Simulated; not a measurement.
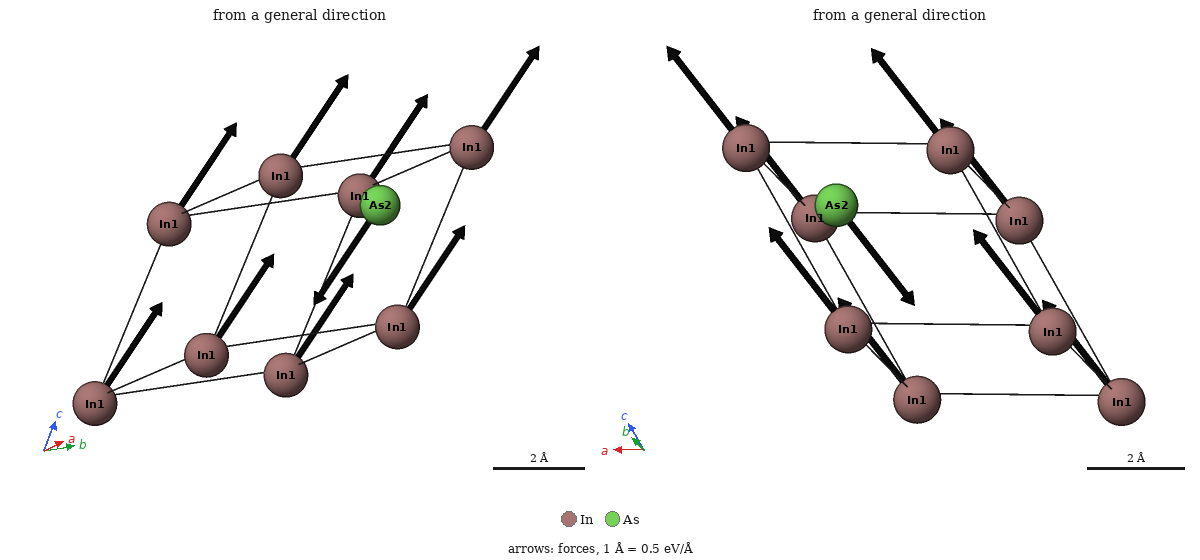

Structure drawing (spheres-only), viewed from two general directions. Atoms at the boundary of the simulation cell (the box) are drawn once for each face, edge or corner they touch. The arrows are the computed forces on the atoms.

System: InAs. All computed values are from the program, DFT PBEsol, scalar-relativistic, plane waves, PAW. Settings: plane waves up to 420 eV, k-grid 18×18×18, Gaussian smearing of 0.15 eV, no spin polarisation.

Question: Is the structure at rest?

Answer: No. The atoms still feel forces of up to about 1.1 eV/Å, far above a usual threshold of 0.01 to 0.03 eV/Å.

Question: On which atom is the force largest?

Answer: In1 and As2, about 1.1 eV/Å.

It goes back to a structure as deposited in the Crystallography Open Database. The cell was then strained or its atoms displaced on purpose. It was the input of a calculation with the program.

Run time: the PBEsol single point behind this (2 atoms in its input) needed 4.5 min of wall time on one thread of Intel Xeon at 2.5 GHz (Skylake/Cascade Lake), with a peak memory of 1.7 GiB. The host was shared, and the program was a development build.
